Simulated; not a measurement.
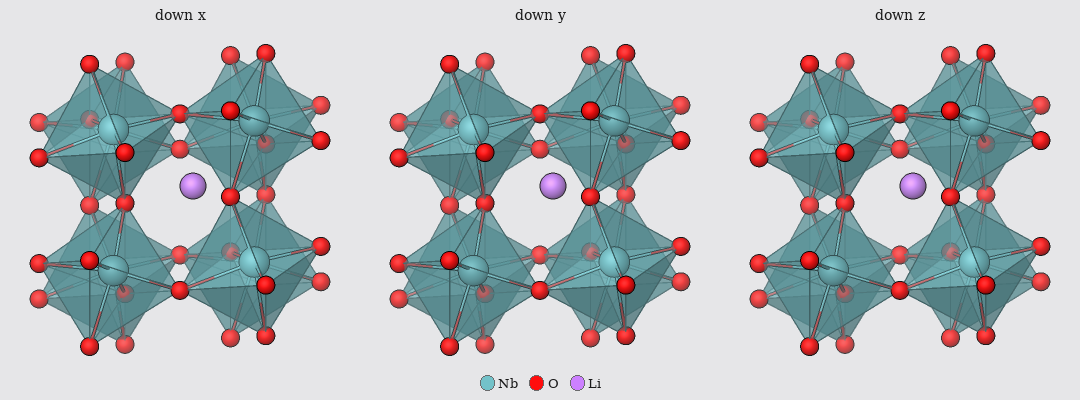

Blocks of 2 × 2 × 2 octahedra, seen down the three pseudocubic axes x, y and z (centre-to-centre directions).

System LiNbO₃ (space group R3c, No. 161); source of the atomic positions: the end point of a relaxation with DFT, PAW plane waves, pbesol.

> Which atoms centre the octahedra, which link them, and which fill the cavities?

Nb at the centres, O at the shared corners, Li in the cavities: a perovskite-type framework of corner-sharing octahedra.

> Which views show in-phase and which out-of-phase tilting?

About x: out of phase, 13.6°; about y: out of phase, 13.6°; about z: out of phase, 13.6°. Glazer symbol a⁻a⁻a⁻ (angles are the components of the best-fitting rigid rotation, averaged over the octahedra).

> What are the Nb–O–Nb angles?

Along x: 139.7°; along y: 139.7°; along z: 139.7°.

Time and hardware: the run behind this (10 atoms in its input) took 79 s of wall time on 2 threads of Intel Xeon Platinum 8488C (Sapphire Rapids), with a peak memory of 0.44 GiB. The host was shared, so the time is rough. The program was a development build.
